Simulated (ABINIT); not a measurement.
**TiW: single-point calculation**

- system: TiW (Cmmm, 2 atoms in the cell)
- method: Kohn-Sham DFT of a periodic cell, PBEsol, PseudoDojo NC SR PBEsol v0.4.1 standard, no spin polarisation (ABINIT 10.8.3)

The structure derives from a Materials Project entry.

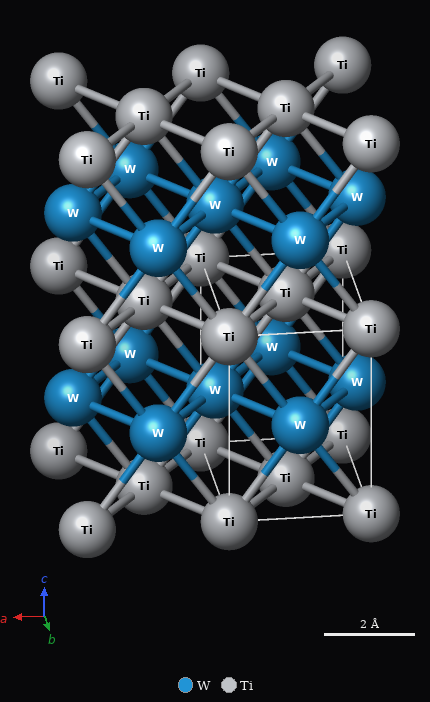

The input geometry (ball-and-stick view of the cell 2 times as large as that of the calculation, set on its symmetry axes, repeated 2 × 1 × 2, seen at an oblique angle). An atom can appear more than once, as a periodic image. Near neighbours in the periodic cell (some may lie outside the picture): W has 4 Ti at 2.74 Å and 4 W at 2.76 Å; Ti has 4 Ti at 2.76 Å and 4 W at 2.74 Å.

Summary

- outcome: converged
- space group (tolerance 0.01 Å): Cmmm (65)
- electrons treated: 26
- free energy: −3677.1847 eV
- Fermi energy: 14.466 eV
- gap on the k-point mesh: none (metallic)
- pressure: −5.11 GPa
- largest force (length of the vector): under 0.001 eV/Å
- hardware: 1 thread of Intel Xeon (Granite Rapids), 32 GiB of memory available, shared host
- wall time: 3.2 min
- peak memory: 0.15 GiB

Spin–orbit coupling is left out, which matters for W. The cell is under a tension of 5.1 GPa at this level, so it is not at its volume of zero pressure.

The input
```
pp_dirpath "./"
pseudos "W.upf, Ti.upf"

acell 3*1.0 Angstrom
rprim
     1.5937252200    -2.2546343387     0.0000000000
     1.5937252200     2.2546343387     0.0000000000
     0.0000000000     0.0000000000     4.4681168022
ntypat 2
znucl 74 22
natom 2
typat 1 2
xred
     0.5000000000     0.5000000000     0.5000000000
     0.0000000000     0.0000000000     0.0000000000
chkprim 0
chksymtnons 0
tolsym 1.0e-6

ecut 1142.878222 eV

kptopt 1
ngkpt 10 10 6
nshiftk 1
shiftk 0.0 0.0 0.0

ixc -116133

nband 17
occopt 3
tsmear 0.05 eV

nstep 100
tolvrs 1.0e-10

iomode 3
prtwf 0
prtden 0
prteig 0
prtebands 0
enunit 2
```

Command:
```bash
abinit run.abi > log 2>&1
```

Log
```
.Version 10.8.3 of ABINIT
 Symmetries : space group Cm m m (# 65); Bravais oC (1-face-center ortho.)
================================================================================
 Values of the parameters that define the memory need of the present run
     intxc =       0    ionmov =       0      iscf =       7    lmnmax =       8
     lnmax =       8     mgfft =      50  mpssoang =       4    mqgrid =    3001
     natom =       2  nloc_mem =       1    nspden =       1   nspinor =       1
    nsppol =       1      nsym =       8    n1xccc =    2501    ntypat =       2
    occopt =       3   xclevel =       2
       mpw =        2845          nfft =       51200          nkpt =         124
================================================================================
================================================================================

--------------------------------------------------------------------------------
------------- Echo of variables that govern the present computation ------------
--------------------------------------------------------------------------------
 -outvars: echo values of preprocessed input variables --------
            acell      1.8897261259E+00  1.8897261259E+00  1.8897261259E+00 Bohr
              amu      1.83850000E+02  4.78800000E+01
          chkprim           0
      chksymtnons           0
             ecut      4.20000000E+01 Hartree
           enunit           2
                       outvar_i_n : Printing only first  50 k-points.
              ixc     -116133
                       outvar_i_n : Printing only first  50 k-points.
         kptrlatt       10    0    0      0   10    0      0    0    6
          kptrlen      5.06611023E+01
            natom           2
            nband          17
            ngfft          32      32      50
             nkpt         124
            nstep         100
             nsym           8
           ntypat           2
                       prtocc : prtvol=0, do not print more k-points.
           occopt           3
           prtden           0
        prtebands           0
           prteig           0
            prtwf           0
            rprim      1.5937252200E+00 -2.2546343387E+00  0.0000000000E+00
                       1.5937252200E+00  2.2546343387E+00  0.0000000000E+00
                       0.0000000000E+00  0.0000000000E+00  4.4681168022E+00
          spgroup          65
           tolsym      1.00000000E-06
           tolvrs      1.00000000E-10
           tsmear      1.83746611E-03 Hartree
            typat      1  2
                       outvars : Printing only first  50 k-points.
           xangst      1.5937252200E+00 -1.0984454155E-16  2.2340584011E+00
                       0.0000000000E+00  0.0000000000E+00  0.0000000000E+00
            xcart      3.0117041858E+00 -2.0757609996E-16  4.2217585274E+00
                       0.0000000000E+00  0.0000000000E+00  0.0000000000E+00
             xred      5.0000000000E-01  5.0000000000E-01  5.0000000000E-01
                       0.0000000000E+00  0.0000000000E+00  0.0000000000E+00
            znucl       74.00000   22.00000

================================================================================

 chkinp: Checking input parameters for consistency.

================================================================================
== DATASET  1 ==================================================================

--- !DatasetInfo
iteration_state: {dtset: 1, }
dimensions: {natom: 2, nkpt: 124, mband: 17, nsppol: 1, nspinor: 1, nspden: 1, mpw: 2845, }
cutoff_energies: {ecut:  42.0, pawecutdg:  -1.0, }
electrons: {nelect:   2.60000000E+01, charge:   0.00000000E+00, occopt:   3.00000000E+00, tsmear:   1.83746611E-03, }
meta: {optdriver: 0, ionmov: 0, optcell: 0, iscf: 7, paral_kgb: 0, }
...

 Real(R)+Recip(G) space primitive vectors, cartesian coordinates (Bohr,Bohr^-1):
 R(1)=  3.0117042 -4.2606414  0.0000000  G(1)=  0.1660190 -0.1173532  0.0000000
 R(2)=  3.0117042  4.2606414  0.0000000  G(2)=  0.1660190  0.1173532  0.0000000
 R(3)=  0.0000000  0.0000000  8.4435171  G(3)=  0.0000000  0.0000000  0.1184341
 Unit cell volume ucvol=  2.1669090E+02 bohr^3
 Angles (23,13,12)=  9.00000000E+01  9.00000000E+01  1.09489588E+02 degrees

 getcut: wavevector=  0.0000  0.0000  0.0000  ngfft=  32  32  50
         ecut(hartree)=     42.000   => boxcut(ratio)=   2.02982

--- Pseudopotential description ------------------------------------------------
- pspini: atom type   1  psp file is ./W.upf
12 -116133 3 -1 1396                          pspcod,pspxc,lmax,lloc,mmax
     nproj     2     2     2     2

- pspini: atom type   2  psp file is ./Ti.upf
12 -116133 2 -1 1586                          pspcod,pspxc,lmax,lloc,mmax
     nproj     2     2     2     0

   6.83354671E+02                                ecore*ucvol(ha*bohr**3)
--------------------------------------------------------------------------------

================================================================================

--- !BeginCycle
iteration_state: {dtset: 1, }
solver: {iscf: 7, nstep: 100, nline: 4, wfoptalg: 0, }
tolerances: {tolvrs: 1.00E-10, }
...

     iter   Etot(hartree)      deltaE(h)  residm     vres2
 ETOT  1  -135.01019336142    -1.350E+02 4.999E-01 1.313E+02
 ETOT  2  -134.60020227768     4.100E-01 1.458E-01 4.480E+03
 ETOT  3  -135.12375955670    -5.236E-01 1.383E-02 4.704E+01
 ETOT  4  -135.13207361167    -8.314E-03 2.030E-02 1.559E+01
 ETOT  5  -135.13394944025    -1.876E-03 4.627E-03 4.816E-01
 ETOT  6  -135.13403839285    -8.895E-05 1.820E-02 3.146E-03
 ETOT  7  -135.13403996331    -1.570E-06 3.629E-03 2.634E-02
 ETOT  8  -135.13404350364    -3.540E-06 1.044E-02 8.518E-04
 ETOT  9  -135.13404374728    -2.436E-07 1.698E-03 4.926E-05
 ETOT 10  -135.13404378905    -4.177E-08 3.220E-03 4.041E-06
 ETOT 11  -135.13404379883    -9.784E-09 1.414E-03 1.318E-06
 ETOT 12  -135.13404380147    -2.636E-09 2.003E-03 1.692E-07
 ETOT 13  -135.13404380219    -7.156E-10 1.096E-03 5.219E-08
 ETOT 14  -135.13404380240    -2.127E-10 1.440E-03 2.465E-08
 ETOT 15  -135.13404380246    -6.048E-11 9.266E-04 8.631E-09
 ETOT 16  -135.13404380248    -1.916E-11 1.298E-03 3.338E-09
 ETOT 17  -135.13404380249    -7.361E-12 7.164E-04 5.276E-10
 ETOT 18  -135.13404380248     1.023E-12 1.256E-03 1.350E-12

 At SCF step   18       vres2   =  1.35E-12 < tolvrs=  1.00E-10 =>converged.

 Cartesian components of stress tensor (hartree/bohr^3)
  sigma(1 1)=  1.76986215E-04  sigma(3 2)=  0.00000000E+00
  sigma(2 2)=  1.60168643E-04  sigma(3 1)=  0.00000000E+00
  sigma(3 3)=  1.83951685E-04  sigma(2 1)=  0.00000000E+00

--- !ResultsGS
iteration_state: {dtset: 1, }
comment   : Summary of ground state results
lattice_vectors:
- [  3.0117042,  -4.2606414,   0.0000000, ]
- [  3.0117042,   4.2606414,   0.0000000, ]
- [  0.0000000,   0.0000000,   8.4435171, ]
lattice_lengths: [   5.21761,    5.21761,    8.44352, ]
lattice_angles: [ 90.000,  90.000, 109.490, ] # degrees, (23, 13, 12)
lattice_volume:   2.1669090E+02
convergence: {deltae:  1.023E-12, res2:  1.350E-12, residm:  1.256E-03, diffor: null, }
etotal    :  -1.35134044E+02
entropy   :   0.00000000E+00
fermie    :   5.31618230E-01
cartesian_stress_tensor: # hartree/bohr^3
- [  1.76986215E-04,   0.00000000E+00,   0.00000000E+00, ]
- [  0.00000000E+00,   1.60168643E-04,   0.00000000E+00, ]
- [  0.00000000E+00,   0.00000000E+00,   1.83951685E-04, ]
pressure_GPa:  -5.1105E+00
xred      :
- [  5.0000E-01,   5.0000E-01,   5.0000E-01,  W]
- [  0.0000E+00,   0.0000E+00,   0.0000E+00, Ti]
cartesian_forces: # hartree/bohr
- [ -0.00000000E+00,  -0.00000000E+00,  -0.00000000E+00, ]
- [ -0.00000000E+00,  -0.00000000E+00,  -0.00000000E+00, ]
force_length_stats: {min:   0.00000000E+00, max:   0.00000000E+00, mean:   0.00000000E+00, }
...

 Integrated electronic density in atomic spheres:
 ------------------------------------------------
 Atom  Sphere_radius  Integrated_density
    1        2.00000         10.17453464
    2        2.00000          9.55753144
================================================================================

 ----iterations are completed or convergence reached----

 Mean square residual over all n,k,spin=   87.996E-07; max=  12.563E-04
 reduced coordinates (array xred) for    2 atoms
       0.500000000000      0.500000000000      0.500000000000
       0.000000000000      0.000000000000      0.000000000000
 rms dE/dt=  0.0000E+00; max dE/dt=  0.0000E+00; dE/dt below (all hartree)
    1       0.000000000000      0.000000000000      0.000000000000
    2       0.000000000000      0.000000000000      0.000000000000

 cartesian coordinates (angstrom) at end:
    1      1.59372522000000    -0.00000000000000     2.23405840110000
    2      0.00000000000000     0.00000000000000     0.00000000000000

 cartesian forces (hartree/bohr) at end:
    1     -0.00000000000000    -0.00000000000000    -0.00000000000000
    2     -0.00000000000000    -0.00000000000000    -0.00000000000000
 frms,max,avg= 0.0000000E+00 0.0000000E+00   0.000E+00  0.000E+00  0.000E+00 h/b

 cartesian forces (eV/Angstrom) at end:
    1     -0.00000000000000    -0.00000000000000    -0.00000000000000
    2     -0.00000000000000    -0.00000000000000    -0.00000000000000
 frms,max,avg= 0.0000000E+00 0.0000000E+00   0.000E+00  0.000E+00  0.000E+00 e/A
 length scales=  1.889726125908  1.889726125908  1.889726125908 bohr
              =  1.000000000000  1.000000000000  1.000000000000 angstroms
 Fermi (or HOMO) energy (hartree) =   0.53162   Average Vxc (hartree)=  -0.48304
 Eigenvalues (hartree) for nkpt= 124  k points:
 kpt#   1, nband= 17, wtk=  0.00167, kpt=  0.0000  0.0000  0.0000 (reduced coord)
  -2.16335   -1.52867   -0.85091   -0.83513   -0.82797   -0.65673   -0.65070   -0.64746
   0.25053    0.38271    0.45766    0.54402    0.54920    0.55614    0.58729    0.64055
   0.64153
      occupation numbers for kpt#   1
   2.00000    2.00000    2.00000    2.00000    2.00000    2.00000    2.00000    2.00000
   2.00000    2.00000    2.00000    0.00234    0.00014    0.00000    0.00000    0.00000
   0.00000
 prteigrs : prtvol=0 or 1, do not print more k-points.

 Fermi (or HOMO) energy (eV) =  14.46607   Average Vxc (eV)= -13.14425
 Eigenvalues (   eV  ) for nkpt= 124  k points:
 kpt#   1, nband= 17, wtk=  0.00167, kpt=  0.0000  0.0000  0.0000 (reduced coord)
 -58.86780  -41.59728  -23.15451  -22.72494  -22.53025  -17.87058  -17.70634  -17.61838
   6.81730   10.41406   12.45366   14.80359   14.94446   15.13339   15.98108   17.43020
  17.45694
 prteigrs : prtvol=0 or 1, do not print more k-points.

--- !EnergyTerms
iteration_state     : {dtset: 1, }
comment             : Components of total free energy in Hartree
kinetic             :  4.37884551096218E+01
hartree             :  1.97447857365914E+01
xc                  : -2.51200019881852E+01
Ewald energy        : -1.02645267414400E+02
psp_core            :  3.15359188938905E+00
local_psp           : -8.71533383491985E+01
non_local_psp       :  1.30986331936484E+01
internal            : -1.35133141822533E+02
'-kT*entropy'       : -9.01979950811766E-04
total_energy        : -1.35134043802484E+02
total_energy_eV     : -3.67718466089071E+03
band_energy         : -1.18858458521756E+01
...

 Cartesian components of stress tensor (hartree/bohr^3)
  sigma(1 1)=  1.76986215E-04  sigma(3 2)=  0.00000000E+00
  sigma(2 2)=  1.60168643E-04  sigma(3 1)=  0.00000000E+00
  sigma(3 3)=  1.83951685E-04  sigma(2 1)=  0.00000000E+00

-Cartesian components of stress tensor (GPa)         [Pressure= -5.1105E+00 GPa]
- sigma(1 1)=  5.20711422E+00  sigma(3 2)=  0.00000000E+00
- sigma(2 2)=  4.71232417E+00  sigma(3 1)=  0.00000000E+00
- sigma(3 3)=  5.41204542E+00  sigma(2 1)=  0.00000000E+00

== END DATASET(S) ==============================================================
================================================================================

 -outvars: echo values of variables after computation  --------
            acell      1.8897261259E+00  1.8897261259E+00  1.8897261259E+00 Bohr
           etotal     -1.3513404380E+02
            fcart     -0.0000000000E+00 -0.0000000000E+00 -0.0000000000E+00
                      -0.0000000000E+00 -0.0000000000E+00 -0.0000000000E+00
            rprim      1.5937252200E+00 -2.2546343387E+00  0.0000000000E+00
                       1.5937252200E+00  2.2546343387E+00  0.0000000000E+00
                       0.0000000000E+00  0.0000000000E+00  4.4681168022E+00
           strten      1.7698621498E-04  1.6016864296E-04  1.8395168479E-04
                       0.0000000000E+00  0.0000000000E+00  0.0000000000E+00
           xangst      1.5937252200E+00 -1.0984454155E-16  2.2340584011E+00
                       0.0000000000E+00  0.0000000000E+00  0.0000000000E+00
             xred      5.0000000000E-01  5.0000000000E-01  5.0000000000E-01
                       0.0000000000E+00  0.0000000000E+00  0.0000000000E+00
 Calculation completed.
```
